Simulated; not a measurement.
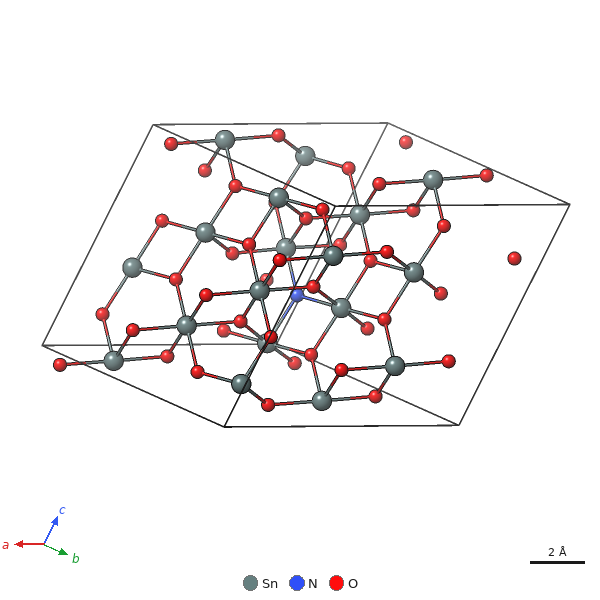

Drawn in the ball-and-stick manner and seen from a general direction. One supercell is framed, with atoms on its boundary repeated. The host is SnO2, in a cell of 48 sites, and the cell carries a charge of +1.

### What imperfection does the supercell contain?

Nitrogen on an oxygen site (a substitutional impurity). It is bonded to three Sn at about 2.1 Å.

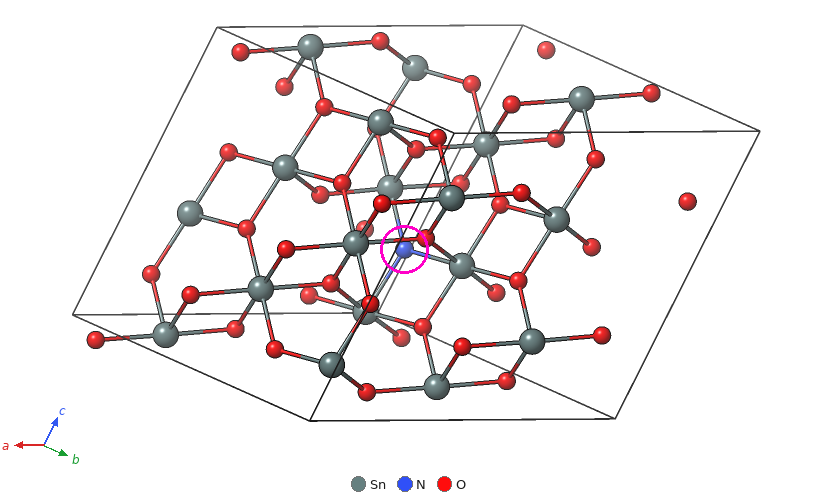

The same cell with a ring at the defect's site.

The atoms were relaxed in the host's cell with DFT PBE, scalar-relativistic, plane waves, PAW.

Timing: a run of the PBE relaxation behind this (48 atoms in its input) took 98 s (wall time) on 4 threads of Arm Neoverse V2, with a peak memory of 2.4 GiB. The machine was shared, and the program was a development build.
